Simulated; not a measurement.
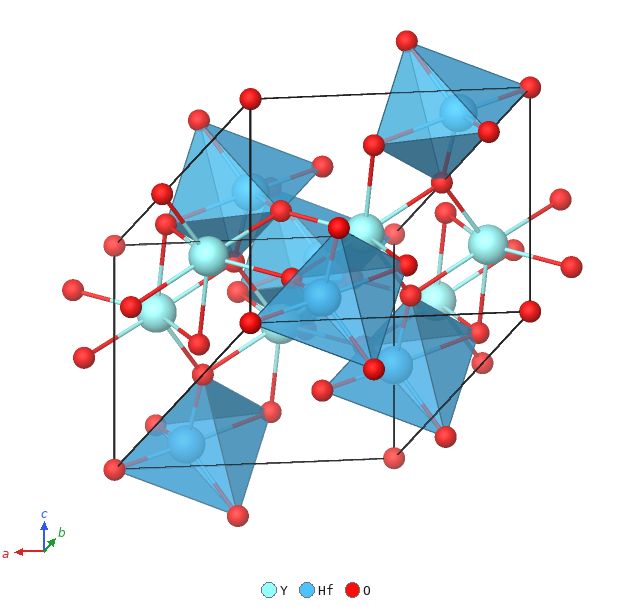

Polyhedral representation of a periodic structure, projected from a general direction. The outline marks the conventional unit cell. Some neighbours outside the box are added.

Y2Hf2O7, space group C2/m (No. 12), a = 6.89 Å, b = 9.47 Å, c = 5.54 Å, α = 90.00°, β = 99.95°, γ = 90.00°.

Run with DFT, r2SCAN, plane waves, PAW and these settings: plane waves to 500 eV, k-points about 0.19 Å⁻¹ apart, no spin polarisation.

### Does the calculation give a band gap?

An insulator at this level, with a gap of 4.90 eV, indirect; the smallest direct gap is 5.06 eV.

### Would the cell expand or shrink if it could?

The computed pressure is 0.0 GPa, close to zero.

Its origin is a structure listed in the Materials Project. Earlier steps of the study, as a rule a relaxation of our own, may have changed the cell and positions, so they can lie some per cent off the listed ones. It went into a calculation with the program.

The r2SCAN single point behind this (11 atoms in its input) needed 12 s of wall time on one NVIDIA H100 GPU, with 2 threads of AMD EPYC 7R13 (Zen 3). The host was shared, so the time is rough. The program was a development build.
